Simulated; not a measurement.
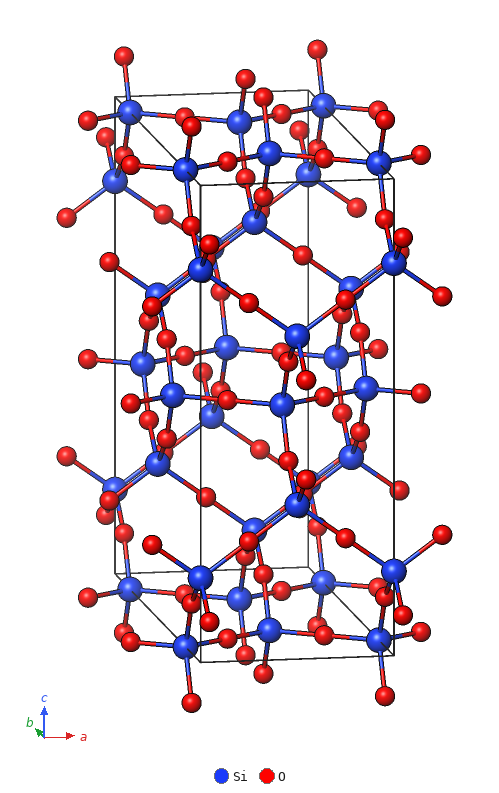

Ball-and-stick drawing of the structure, looking slightly off an axis. The conventional unit cell is outlined; an atom on or near a face, edge or corner is repeated at each equivalent position. A few atoms beyond the faces are included.

SiO₂, space group Fmmm (No. 69), a = 5.16 Å, b = 12.48 Å, c = 12.75 Å, α = 90.00°, β = 90.00°, γ = 90.00°.

Electronic-structure method: DFT LDA, scalar-relativistic, plane waves, PAW. Parameters: plane waves up to 420 eV, k-points about 0.23 Å⁻¹ apart, Gaussian smearing of 0.02 eV, no spin polarisation.

> What does the calculation say: metal or gapped?

An insulator at this level, with a gap of 5.33 eV.

> Would the cell expand or shrink if it could?

The computed pressure is 1.3 GPa (compressed: it would expand). The stress isn't hydrostatic: its largest component is 2.2 GPa in size.

It goes back to a structure listed in the Materials Project. The cell was then strained or its atoms displaced on purpose. It was run through an electronic-structure code as a DFT input.

Run time: the run behind this (12 atoms in its input, 3 SCF iterations) took 31 s of wall time on 2 threads of Arm Neoverse V1, with a peak memory of 0.6 GiB. The host was shared, and the program was a development build.
